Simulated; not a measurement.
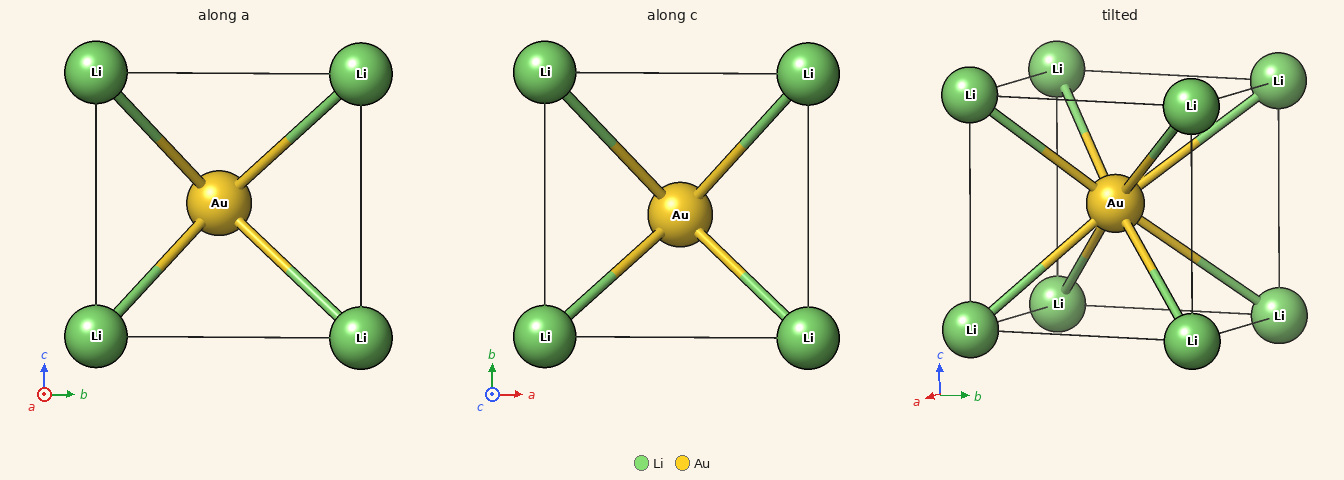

Ball-and-stick drawing of the structure, looking along the a axis, along the c axis and slightly off an axis. The frame is the unit cell; atoms at its boundary are shown with their periodic copies. Cell: a = 3.020 Å, b = 3.028 Å, c = 3.016 Å, α = 90.38°, β = 89.41°, γ = 90.36°.

Describe the arrangement of the atoms.

The formula is LiAu. No symmetry beyond translations is left (P1). It is a distorted form of a primitive cubic structure, space group Pm-3m (No. 221) within 0.25 Å: caesium chloride (CsCl, B2) type. One cell contains 1 Li, 1 Au, 2 atoms in all. The coordination shell of Li holds eight Au in a distorted cubic arrangement at about 2.5 to 2.7 Å. Around each Au lie eight Li in a distorted cubic arrangement at about 2.5 to 2.7 Å. The bonds build a three-dimensional framework.

The cell started as a structure listed in the Materials Project. The cell was then strained or its atoms displaced on purpose. A calculation with the program used it as input.

Time and hardware: the PBEsol single point behind this (2 atoms in its input) took 22 s on one thread (processor not recorded). The program was a development build.
